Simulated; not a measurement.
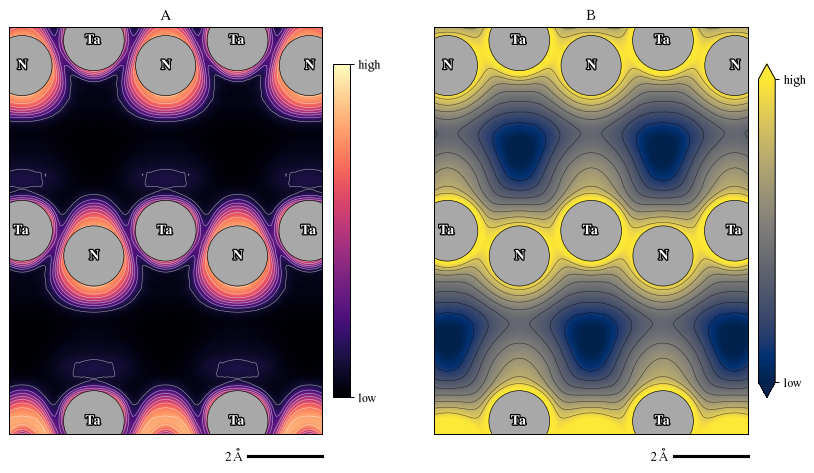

Ta3N5: 2 fields on the (001) plane of the conventional cell, with unlabelled colour scales. Grey discs cover the atomic cores.

Space group Cmcm; a cell that goes back to a database of computed crystals (as listed there, or changed since), not necessarily the ambient phase; started from the database structure prototype, which need not be the ambient phase.

Theory: DFT, PBE0, plane waves, PAW.

```yaml
crystal:
  lattice:
    - [3.87236, 0.00000, 0.00000]
    - [0.00000, 10.26030, 0.00000]
    - [0.00000, 0.00000, 10.29725]
  atoms:
    - { symbol: Ta, position: [0.00000, 0.80325, 0.25000] }
    - { symbol: Ta, position: [0.50000, 0.30325, 0.25000] }
    - { symbol: Ta, position: [0.00000, 0.13334, 0.44001] }
    - { symbol: Ta, position: [0.50000, 0.63334, 0.44001] }
    - { symbol: Ta, position: [0.00000, 0.86666, 0.55999] }
    - { symbol: Ta, position: [0.50000, 0.36666, 0.55999] }
    - { symbol: Ta, position: [0.00000, 0.86666, 0.94001] }
    - { symbol: Ta, position: [0.50000, 0.36666, 0.94001] }
    - { symbol: Ta, position: [0.00000, 0.19675, 0.75000] }
    - { symbol: Ta, position: [0.50000, 0.69675, 0.75000] }
    - { symbol: Ta, position: [0.00000, 0.13334, 0.05999] }
    - { symbol: Ta, position: [0.50000, 0.63334, 0.05999] }
    - { symbol: N, position: [0.00000, 0.95302, 0.38126] }
    - { symbol: N, position: [0.50000, 0.45302, 0.38126] }
    - { symbol: N, position: [0.00000, 0.30790, 0.57408] }
    - { symbol: N, position: [0.50000, 0.80790, 0.57408] }
    - { symbol: N, position: [0.00000, 0.69210, 0.42592] }
    - { symbol: N, position: [0.50000, 0.19210, 0.42592] }
    - { symbol: N, position: [0.00000, 0.30790, 0.92592] }
    - { symbol: N, position: [0.50000, 0.80790, 0.92592] }
    - { symbol: N, position: [0.00000, 0.76304, 0.75000] }
    - { symbol: N, position: [0.50000, 0.26304, 0.75000] }
    - { symbol: N, position: [0.00000, 0.69210, 0.07408] }
    - { symbol: N, position: [0.50000, 0.19210, 0.07408] }
    - { symbol: N, position: [0.00000, 0.95302, 0.11874] }
    - { symbol: N, position: [0.50000, 0.45302, 0.11874] }
    - { symbol: N, position: [0.00000, 0.04698, 0.88126] }
    - { symbol: N, position: [0.50000, 0.54698, 0.88126] }
    - { symbol: N, position: [0.00000, 0.23696, 0.25000] }
    - { symbol: N, position: [0.50000, 0.73696, 0.25000] }
    - { symbol: N, position: [0.00000, 0.04698, 0.61874] }
    - { symbol: N, position: [0.50000, 0.54698, 0.61874] }
```

### Which field does each panel show? The fields are: electron localisation function and valence pseudo-density.

Panel A: electron localisation function. Panel B: valence pseudo-density. From the grid: Ta–N (2.05 Å): ρ is about 0.85 e/Å³ halfway; the ELF peaks at about 0.85 in the valence shell of N, 0.6 Å from its nucleus, and is about 0.30 at the midpoint (no localised pair shows between them).

The PBE0 single point behind this (16 atoms in its input) took 93 s of wall time on one NVIDIA H100 GPU, with 2 threads of AMD EPYC 7R13 (Zen 3). The host was shared with other jobs. The program was a development build.
